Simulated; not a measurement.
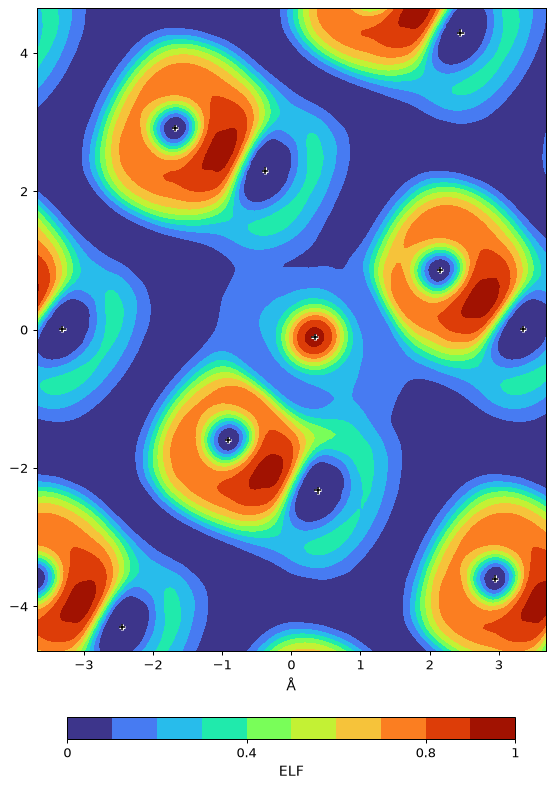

The electron localisation function on a plane through atoms (crosses mark nuclei in the plane).

Level of theory: DFT PBE+D3(BJ), scalar-relativistic, plane waves, PAW.

Candidates:
A. CuB₁₆N₁₆ (cell charge +1, with a compensating background) (cell with a defect), a = 6.66 Å, b = 6.66 Å, c = 6.66 Å, α = 97.63°, β = 97.63°, γ = 97.63°. Computed without spin polarisation.
B. BN, a = 2.51 Å, b = 2.51 Å, c = 9.88 Å, α = 90.00°, β = 90.00°, γ = 120.00°. Space group R3m; a structure from a database of computed crystals, not necessarily the ambient phase.

Which candidate gave the map?

Answer. Candidate A: CuB₁₆N₁₆ on the (101̄) plane of the calculation cell, which holds B, N and Cu. B–N (1.43 Å): the ELF peaks at about 0.90 between the atoms, as expected for a shared but strongly polarised pair. Cu–N (1.95 Å): the ELF peaks at about 0.75 in the valence shell of N, 0.6 Å from its nucleus, and is about 0.25 at the midpoint.

Wall-clock times: PBE+D3(BJ) cell relaxation (2 atoms), 17 s on 2 threads; PBE+D3(BJ) relaxation (33 atoms), 35 s on 4 threads. They ran on Arm Neoverse V2. Each time covers all that its run computed. The hosts were shared, so the times are rough. The program was a development build.
